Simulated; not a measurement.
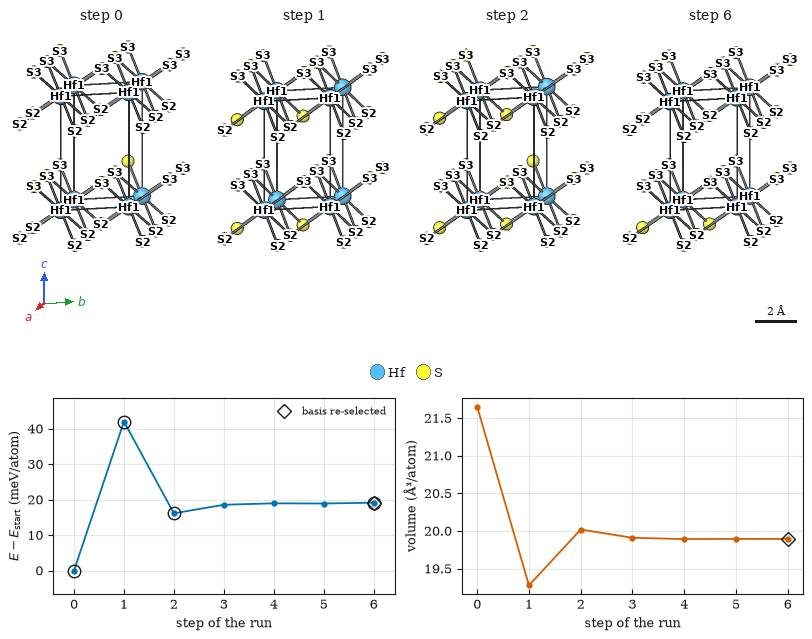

Frames of a relaxation of solid HfS2 (set up in P-3m1), marked on the history of the run. A ball-and-stick model of the cell of the calculation, seen slightly off an axis.

Case: relaxed at 4 GPa.

All numbers below come from an electronic-structure code, DFT PBE+D3(BJ), scalar-relativistic, plane waves, PAW.

Input file:
```yaml
crystal:
  lattice:
    - [3.6055882523, 0.0, 0.0]
    - [-1.8027941262, 3.1225310221, 0.0]
    - [0.0, 0.0, 5.7689921283]
  atoms:
    - { symbol: Hf, position: [0.0, 0.0, 0.0] }
    - { symbol: S, position: [0.6666666667, 0.3333333333, 0.7475360132] }
    - { symbol: S, position: [0.3333333333, 0.6666666667, 0.2524639868] }
basis:
  ecutwfc: 420
kpoints:
  mp_grid: { grid: [12, 12, 6] }
hamiltonian:
  xc: pbe
  dispersion: d3bj
scf:
  occupations: { method: fixed }
output:
  forces: true
  stress: true
  eigenvalues: true
relax:
  adjacent_minimum: "off"
  f_tol: 0.001
  max_steps: 60
  cell: { stress_tol: 0.02, p_target: 4.0 }
```

Command:
```bash
dft run input.yaml --threads 1 --pin off --max-ram 3072MiB --backend cpu --events-out ev --progress --plain --runs-dir out
```

What happens along the run?

Answer. Over 5 accepted moves (6 points after the start) the energy rises by 19.1 meV per atom. With the target pressure of 4 GPa, the enthalpy E + pV changes by −24.7 meV per atom. The largest force component goes from 0.00089 to 0.00034 eV/Å. Pressure: 0.00 GPa at the start and 4.00 GPa at the end. At 1 point the geometry stayed and the basis and grid were re-selected for the new cell (energy shift of 0.2 meV per atom at most each time). The largest moves relative to the cell, 0.082 Å, are those of S2 and S3. S2 goes along −c. Hf stays in place. The drawn cell changes as follows: a = b 3.606 → 3.544 Å (−1.7 %), c 5.769 → 5.486 Å (−4.9 %); the volume changes by −8.1 %. Some distances before and after: Hf1–S2 2.541 → 2.518 Å. The space group stays P-3m1 (No. 164). The run took 15 s on 1 thread of AMD EPYC 9R45 96-Core Processor (Zen 5) (shared host), peak memory 0.46 GiB. From step 0 to 1: S atoms move most (0.12 Å), volume −11.0 %, energy +42.0 meV per atom. From step 1 to 2: S atoms move most (0.05 Å), volume +3.8 %, energy −25.9 meV per atom. From step 2 to 6: volume −0.6 %, energy +3.0 meV per atom.
